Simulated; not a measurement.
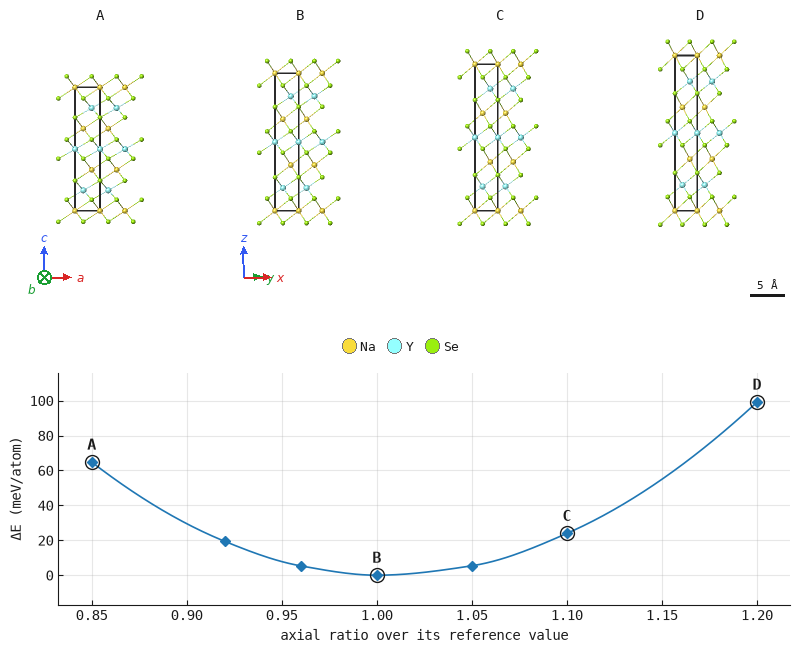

Energy scan for a crystal of NaYSe₂ (R-3m), in which the ratio of the cell's length along z to its lengths across, counted as 1 for the reference, is changed at fixed volume (a c/a path), with the atoms kept at their fractional coordinates. x, y and z are the Cartesian axes of the input. The lettered frames are marked on the plot. Style: ball-and-stick. Shown: the conventional cell (3 times the calculation's cell), repeated 2 × 2 × 1 with one cell outlined, along the b axis. Lengths and directions refer to the drawn axes.

Computed with DFT LDA, scalar-relativistic, plane waves, PAW. Settings: plane-wave cutoff 420 eV; k-point mesh 9 × 9 × 9; occupations gaussian; smearing width 0.05 eV; no spin polarisation. Energies (free energies at the smearing named) are counted from the cell as listed in its source, which wasn't relaxed.

Q: Read off the main features of the energy profile.

A: Of the computed points the lowest is at the relative ratio 1.00, 0.0 meV/atom. At the ends of the scan the energy is 64.8 meV/atom (0.85) and 99.1 meV/atom (1.20). The unrelaxed reference is under a pressure of −3.2 GPa. The distortion keeps the space group R-3m. At the relative ratio 1.20 the cell of the drawing goes a 4.124 → 3.881 Å, b 4.124 → 3.881 Å, c 20.766 → 23.450 Å.

Time and hardware: 7 of the runs behind this (LDA single point; inputs of 4 atoms) took 9.9 to 12 s of wall time each (median 11 s), on one thread (processor not recorded). Launch command: `dft run input.yaml --threads 1 --pin off --max-ram 1228MiB --backend cpu --events-out ev --progress --plain --runs-dir out`. The program was a development build.
